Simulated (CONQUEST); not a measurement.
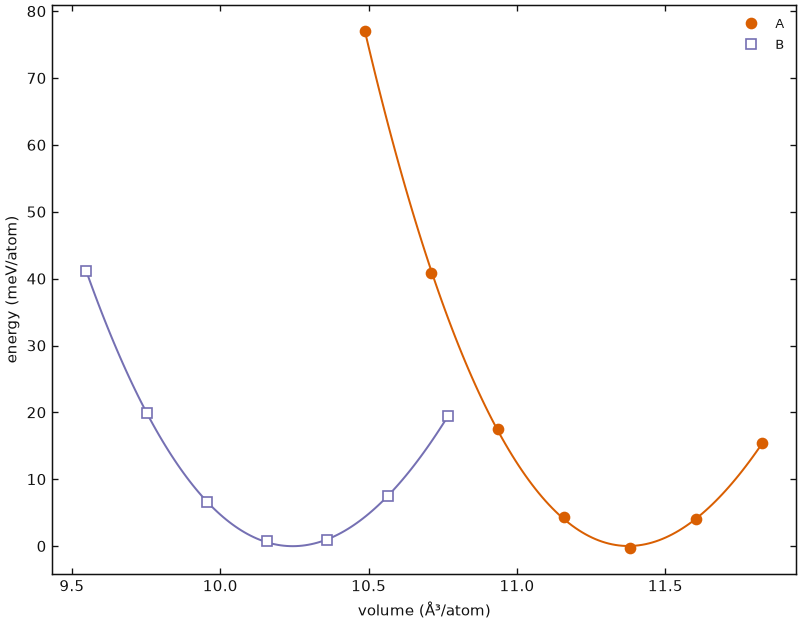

The figure compares two calculations of the energy against volume, each curve from its own zero. The first is for NbC, space group Fm-3m (No. 225).

The cell holds 4 atoms.

How it was computed, with CONQUEST 1.3: DFT in numerical atomic orbitals with pseudopotentials, no spin polarisation; energies at scaled volumes of the given cell, shape and fractions fixed, counted from the fit's minimum, third-order Birch-Murnaghan fit. Level: PBE.

```csv
setting,value
k mesh,7×7×5
occupations,Fermi–Dirac
smearing width,0.05 eV
potentials,PseudoDojo NC PBE
program settings,"basis DZP, grid points 32,32,48"
```

In the second, Nb is replaced by Ti on all its sites, which gives TiC in the same structure.

### Which of A and B is the second calculation, and what did the change do?

B. The equilibrium volume falls from 11.38 to 10.24 Å³/atom (−10 %) and the bulk modulus falls from 299 to 251 GPa (−16 %).

V0 and the bulk modulus come from third-order Birch–Murnaghan fits.

Of two timed runs behind this (PBE equation of state), the shorter needed 11 min of wall time and the longer 18 min, on one thread of Intel Xeon 6975P-C (Granite Rapids). The hosts were shared with other jobs.
